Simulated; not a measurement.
**Run report: CdTe, band-structure calculation**

- system: CdTe (2 atoms in the cell)
- method: DFT, PBE, plane waves, PAW, no spin polarisation

The structure derives from an entry of the Crystallography Open Database. The geometry comes from this level: r2SCAN. Figures and captions count atoms from 1; the log counts them from 0 in places.

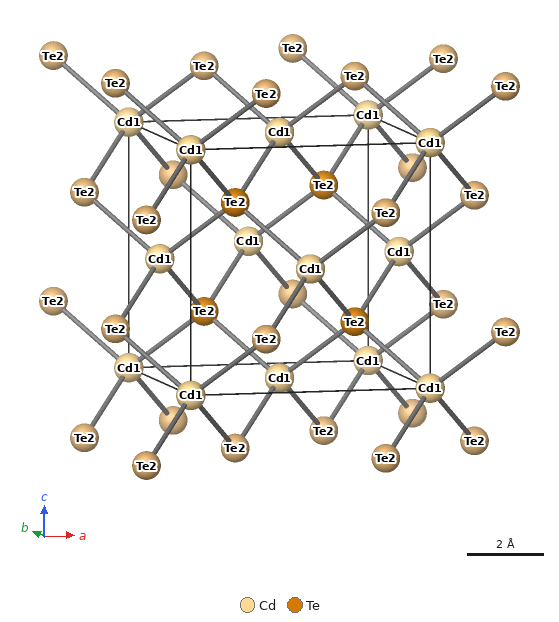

Fig. 1: The structure as given in the input (ball-and-stick view of the cell 4 times as large as that of the calculation, set on its symmetry axes, seen slightly off an axis; neighbours outside the cell are drawn fainter; atoms are numbered from 1 in the order of the input). Near neighbours in the crystal (not all of them lie inside the picture): Cd has 4 Te at 2.84 Å; Te has 4 Cd at 2.84 Å.

## Results in brief

- outcome: converged
- space group (tolerance 0.01 Å): F-43m (216)
- electrons treated: 36
- free energy: −15235.3278 eV
- Fermi energy: 7.303 eV
- band gap: 0.66 eV
- pressure: 1.01 GPa
- largest force (length of the vector): under 0.001 eV/Å
- hardware: 2 threads of Intel Xeon (Granite Rapids), 64 GiB of memory available, shared host
- wall time: 1.9 s (CPU time 3.5 s)
- peak memory: 0.42 GiB

Spin-orbit coupling is left out, which matters for Te.

## The input
```yaml
crystal:
  lattice:
    - [0.0, 3.2799012126, 3.2799012126]
    - [3.2799012126, 0.0, 3.2799012126]
    - [3.2799012126, 3.2799012126, 0.0]
  atoms:
    - { symbol: Cd, position: [0.0, 0.0, 0.0] }
    - { symbol: Te, position: [0.25, 0.25, 0.25] }
kpoints:
  mp_grid: { grid: [6, 6, 6] }
  band_path:
    path:
      - [[0.0, 0.0, 0.0], [-0.5, -0.5, 2.897751432383e-17], [-0.375, -0.375, 0.25]]
      - [[-0.375, 1.263399688071e-17, 0.375], [0.0, 0.0, 0.0], [-1.383531712724e-16, 3.004814570444e-18, 0.5], [-0.5, -0.25, 0.25], [-0.5, -0.5, 2.897751432383e-17]]
    npoints: 10
hamiltonian:
  xc: pbe
scf:
  occupations: { method: fermi_dirac, width: 0.02 }
  n_extra_bands: 4
output:
  forces: true
  stress: true
  eigenvalues: true
  write_density: true
  write_potential: true
  elf: true
  volumetric_format: npy
```

Command:
```bash
dft run input.yaml --threads 2 --pin off --max-ram 4608MiB --backend cpu --events-out ev --progress --plain --runs-dir out
```

## Log
```
scf.n_extra_bands = 4 over 18 filled bands (N_el = 36.0): the run solves 22 bands
Engine: dft, x86_64-unknown-linux-gnu
Pseudopotentials: kind: paw
Pseudopotential: Cd, paw, valence charge 20, recommended cutoff 420 eV (normal), Cd.paw
Pseudopotential: Te, paw, valence charge 16, recommended cutoff 420 eV (normal), Te.paw
Functional definition: PBE
  parameter kappa = 0.804
  parameter beta = 0.06672455060314922
  exchange = pbe_x(kappa = kappa, mu = beta*pi^2/3)
  correlation = pbe_c(beta = beta)
Crystal: 2 atoms, lattice volume = 70.569 Å³
Basis set: ecut = 420 eV, 1411 PW (Γ), exchange–correlation on 64×64×64 points (8 copies of the dense FFT grid, shifted against one another)
Bands: 22, of which v1, the nominal top of the filled ones, is band 18 counted from 1 (17 counted from 0)
Symmetry: 24 space group operations
Space group: F-43m (ITA 216), of the structure as read, at distance tolerance 4.1e-5 Å
k-points: 16 of 216 (time reversal used)
Non-local potential: Cd, projectors of the file, l = 0: 3, l = 1: 2, l = 2: 2, l = 3: 1
Non-local potential: Te, projectors of the file, l = 0: 2, l = 1: 2, l = 2: 2, l = 3: 2
PAW form: soft (Blöchl's): semilocal exchange-correlation on the pseudo side does not see the compensation charge
PAW one-centre angular grid: Cd, 590 points (default); XC on 64 Gauss nodes
PAW one-centre angular grid: Te, 590 points (default); XC on 64 Gauss nodes
Initial density: superposition of atomic densities (neutral atoms: chi_scale 0, normalization atom), corrected by the library's trained network
Initial wavefunctions: pseudopotential atomic-orbital guess
Functional: x = pbe(κ = 0.804, μ = 0.2195149727645171), c = pbe(β = 0.06672455060314922)
SCF iter   1: F=—  HF=-15235.328364 eV  |F-HF|=—  |Δ(HF+E_count)|=         —  Δρ=1.35e-3  dr2=3.27e-3  ethr=1.77e-3  ⟨swp⟩=6.4  Hψ=1688  notcnv=0
preconditioner: auto → none  [insulator: Δε(μ)=0.640 eV  Ē_g=11.269 eV  σ=0.020 eV  W_gap=1.00  n_scr=14 (ndim 8)  ℏωp=18.8 eV  f_vac=0.199  D(μ)=0.00/eV (n_scr^D=0)  ε∞_Penn≈3.8]
SCF iter   2: F=—  HF=-15235.327734 eV  |F-HF|=—  |Δ(HF+E_count)|=   6.30e-4  Δρ=5.07e-4  dr2=1.88e-4  ethr=9.09e-6  ⟨swp⟩=2.5  Hψ=705  notcnv=0
SCF iter   3: F=—  HF=-15235.327795 eV  |F-HF|=—  |Δ(HF+E_count)|=   6.05e-5  Δρ=1.89e-4  dr2=2.65e-5  ethr=5.22e-7  ⟨swp⟩=3.0  Hψ=672  notcnv=0
SCF iter   4: F=—  HF=-15235.327806 eV  |F-HF|=—  |Δ(HF+E_count)|=   1.13e-5  Δρ=7.99e-5  dr2=6.70e-6  ethr=7.37e-8  ⟨swp⟩=2.1  Hψ=519  notcnv=0
SCF iter   5: F=—  HF=-15235.327819 eV  |F-HF|=—  |Δ(HF+E_count)|=   1.28e-5  Δρ=2.24e-5  dr2=4.24e-7  ethr=1.86e-8  ⟨swp⟩=2.0  Hψ=496  notcnv=0
SCF iter   6: F=-15235.327821 eV  HF=-15235.327821 eV  |F-HF|=3.22e-8  |Δ(HF+E_count)|=   1.71e-6  Δρ=2.83e-6  dr2=6.89e-9  ethr=2.78e-10  ⟨swp⟩=11.7  Hψ=2490  notcnv=0
SCF 1 converged in 6 iterations: F = -15235.327821 eV  dr2 = 6.89e-9
  greatest PAW one-centre occupation: 1.000 electrons in one spin orbital (limit 2), on the Cd atom at site 0 (counted from 0), in its partial waves of l = 0
```

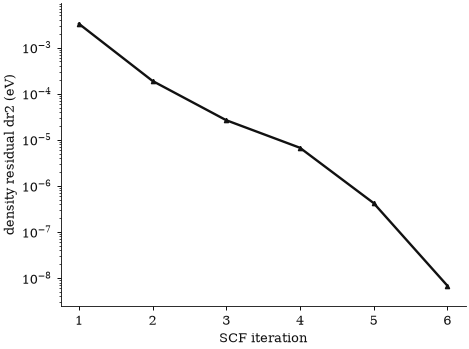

Fig. 2: Convergence of the self-consistent field: density residual dr2 against the SCF iteration. The residual falls at every step.

```
NSCF: frozen V_eff on 62 k-points
SCF converged after 6 iterations
Free energy (F): -15235.327821 eV
Harris-Foulkes:  -15235.327821 eV  (|F-HF|=3.22e-8)
Internal energy: -15235.327821 eV  (E = F + TS)
E sigma→0 (E₀):  -15235.327821 eV
Fermi energy:    7.302588 eV
--- Per-component energies (eV) ---
  E_band       = -804.512888
  E_kinetic    = 685.064070
  E_local      = -5498.277513  (includes V_loc(G=0)·N_el)
  E_nonlocal   = -276.743917
  E_hartree    = 2765.804223
  E_xc         = -300.758687
  E_vxc        = -325.402472  (∫ρ·V_xc dr)
  E_paw        = -8745.982770  (= ΣΔE_a)
  E_vpaw       = -920.763913  (= ΣTr[D̂ρ^β])
  E_aug_tail   = -0.000164  (compensation charges beyond the density's cutoff)
  E_ewald      = -3864.433063
  E_smearing   = -0.000000  (= −TS)
  E_closure    = 0.000000  (closes the sum)
  Σ components = -15235.327821   (vs F -15235.327821, Δ=0.00e0)
--- Forces (eV/Å), atoms counted from 1 ---
  atom   1  Cd     0.00000000     0.00000000     0.00000000
  atom   2  Te    -0.00000000     0.00000000     0.00000000
  max |Σ_I F_I| component: 1.48e-16 eV/Å
--- Stress (GPa, compression-positive) ---
        1.011426       0.000000      -0.000000
        0.000000       1.011426       0.000000
       -0.000000       0.000000       1.011426
  P = ⅓ Tr σ = 1.0114 GPa (10.114 kbar)
--- Band table (eV; the first three rows and the last of 16) ---
  k-point 0: bands = ["-95.0748", "-56.1373", "-56.1373", "-56.1373", "-28.9779", "-28.9779", "-28.9779", "-28.9711", "-28.9711", "-4.0110", "-1.2027", "-1.2027", "-1.2027", "-0.9679", "-0.9679", "6.9606", "6.9606", "6.9606", "7.6226", "11.5990", "11.5990", "11.5990"]
  k-point 1: bands = ["-95.0748", "-56.1373", "-56.1373", "-56.1373", "-28.9779", "-28.9779", "-28.9779", "-28.9711", "-28.9711", "-3.9194", "-1.1859", "-1.1859", "-1.1228", "-0.9688", "-0.9688", "5.2727", "6.7499", "6.7499", "8.7303", "11.6744", "11.9209", "11.9209"]
  k-point 2: bands = ["-95.0748", "-56.1373", "-56.1373", "-56.1373", "-28.9780", "-28.9777", "-28.9777", "-28.9710", "-28.9710", "-3.7367", "-1.1569", "-1.1569", "-0.9652", "-0.9652", "-0.8643", "3.5275", "6.3943", "6.3943", "8.8465", "12.2054", "12.2054", "13.1182"]
  k-point 15: bands = ["-95.0748", "-56.1373", "-56.1373", "-56.1373", "-28.9781", "-28.9776", "-28.9774", "-28.9711", "-28.9708", "-3.5377", "-1.0838", "-1.0829", "-1.0095", "-0.9560", "-0.4637", "2.9184", "4.8881", "4.9871", "10.6090", "10.7901", "13.5788", "13.8992"]
```

## File rho_z.tsv
```
# z_ang	rho[e/angstrom^3]
# format = dft-planar-average/11
# lattice	0.000000000	3.279901213	3.279901213
# lattice	3.279901213	0.000000000	3.279901213
# lattice	3.279901213	3.279901213	0.000000000
# sites	2
# site	48	0.000000000	0.000000000	0.000000000
# site	52	1.639950606	1.639950606	1.639950606
0.000000	1.218685e0
0.144953	1.188246e0
0.289905	1.071143e0
0.434858	9.334796e-1
0.579810	8.389602e-1
0.724763	8.150489e-1
0.869715	8.452253e-1
1.014668	8.841794e-1
1.159620	8.844354e-1
1.304573	8.199716e-1
1.449525	6.950989e-1
1.594478	5.376376e-1
1.739430	3.837734e-1
1.884383	2.625148e-1
2.029335	1.845621e-1
2.174288	1.407072e-1
2.319240	1.137453e-1
2.464193	9.340154e-2
2.609145	7.785856e-2
2.754098	6.686022e-2
2.899050	5.991477e-2
3.044003	5.716370e-2
3.188956	5.917954e-2
3.333908	6.771728e-2
3.478861	8.667574e-2
3.623813	1.244181e-1
3.768766	1.957789e-1
3.913718	3.173770e-1
4.058671	4.966785e-1
4.203623	7.204585e-1
4.348576	9.505409e-1
4.493528	1.133075e0
```

## File v_z.tsv
```
# z_ang	v_es[eV]	v_tot[eV]
# format = dft-planar-average/11
# xc	pbe
# density_cutoff_ev	1680
# datasets	Cd=:simpson_from_first_knot:soft	Te=:simpson_from_first_knot:soft
# lattice	0.000000000	3.279901213	3.279901213
# lattice	3.279901213	0.000000000	3.279901213
# lattice	3.279901213	3.279901213	0.000000000
# sites	2
# site	48	0.000000000	0.000000000	0.000000000
# site	52	1.639950606	1.639950606	1.639950606
0.000000	2.931157e0	-7.733355e0
0.144953	2.201377e0	-8.738216e0
0.289905	1.868533e0	-9.229913e0
0.434858	2.082023e0	-9.091880e0
0.579810	2.843779e0	-8.324788e0
0.724763	4.038157e0	-7.033635e0
0.869715	5.446097e0	-5.431567e0
1.014668	6.766922e0	-3.835447e0
1.159620	7.690972e0	-2.590568e0
1.304573	8.028185e0	-1.906826e0
1.449525	7.839797e0	-1.717578e0
1.594478	7.417693e0	-1.710178e0
1.739430	7.068911e0	-1.568938e0
1.884383	7.013964e0	-1.094464e0
2.029335	7.362429e0	-2.208314e-1
2.174288	8.083894e0	9.830394e-1
2.319240	8.991377e0	2.332338e0
2.464193	9.798340e0	3.541143e0
2.609145	1.031496e1	4.401943e0
2.754098	1.058112e1	4.947353e0
2.899050	1.067561e1	5.208226e0
3.044003	1.061588e1	5.188953e0
3.188956	1.041142e1	4.969739e0
3.333908	1.003385e1	4.473342e0
3.478861	9.434722e0	3.533406e0
3.623813	8.653429e0	2.219062e0
3.768766	7.798102e0	7.222376e-1
3.913718	6.950058e0	-8.214564e-1
4.058671	6.140589e0	-2.325895e0
4.203623	5.361909e0	-3.770617e0
4.348576	4.599917e0	-5.141460e0
4.493528	3.795483e0	-6.463252e0
```

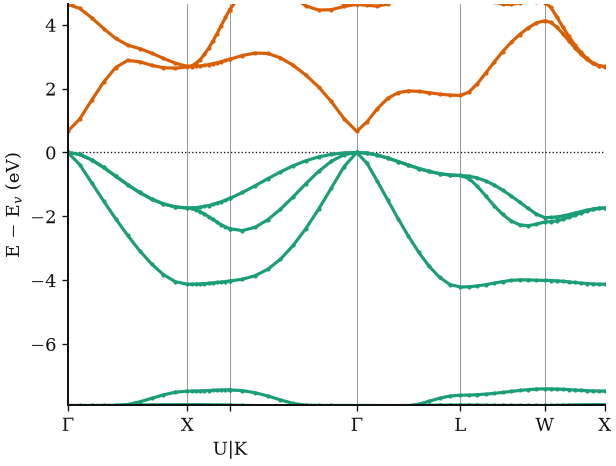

Fig. 3: Band structure along Γ–X–U|K–Γ–L–W–X, with energies from the valence-band top. There is a gap of 0.66 eV on this path, direct, at Γ.

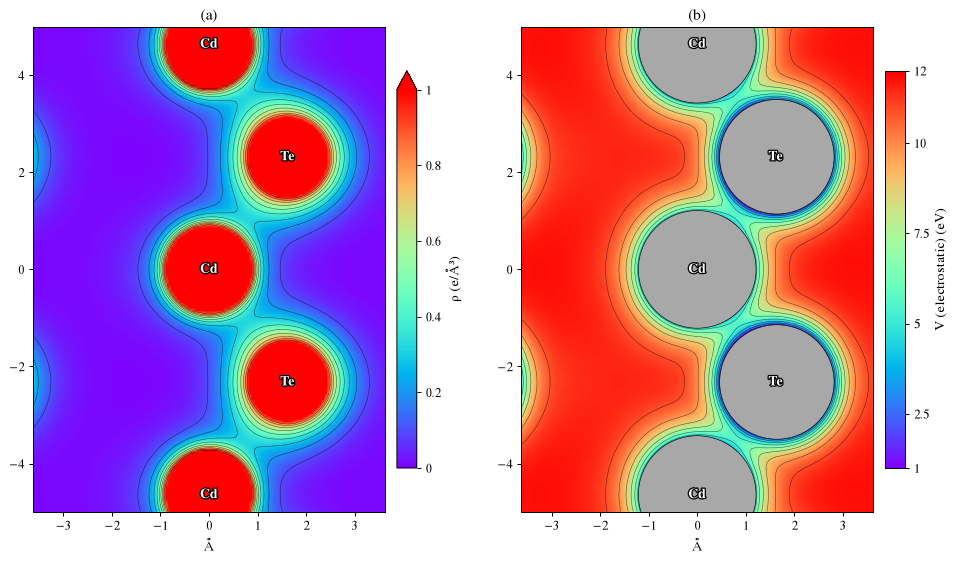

Fig. 4: (a) valence electron density; (b) electrostatic potential energy of an electron on the (101) plane of the conventional cell. Grey discs, where drawn, cover atomic cores. The plane passes through Cd and Te nuclei. Cd–Te (2.84 Å): ρ at the midpoint is about 0.33 e/Å³. Away from the nuclei the density in this plane falls to 0.006 e/Å³ at its lowest. Outside the cores the potential energy rises away from the atoms and is highest about 2.8 Å from the nearest atoms; outside the discs it spans about 10 eV, and its zero is arbitrary. The plotted fields are those of the smooth pseudo-waves, so they aren't physical inside the PAW spheres.

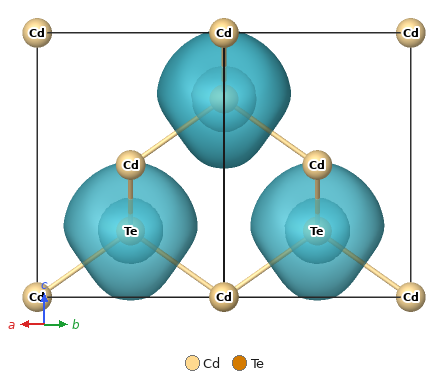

Fig. 5: Isosurface of the electron localisation function at 0.45 (cyan), seen along [110]. Only the valence region is drawn (cores and ρ < 0.01 e/Å³ removed). Sticks mark near contacts. The outline is the cell set on symmetry axes. Along the contacts the grid gives the following. Cd–Te (2.84 Å): the ELF is about 0.50 at the midpoint.
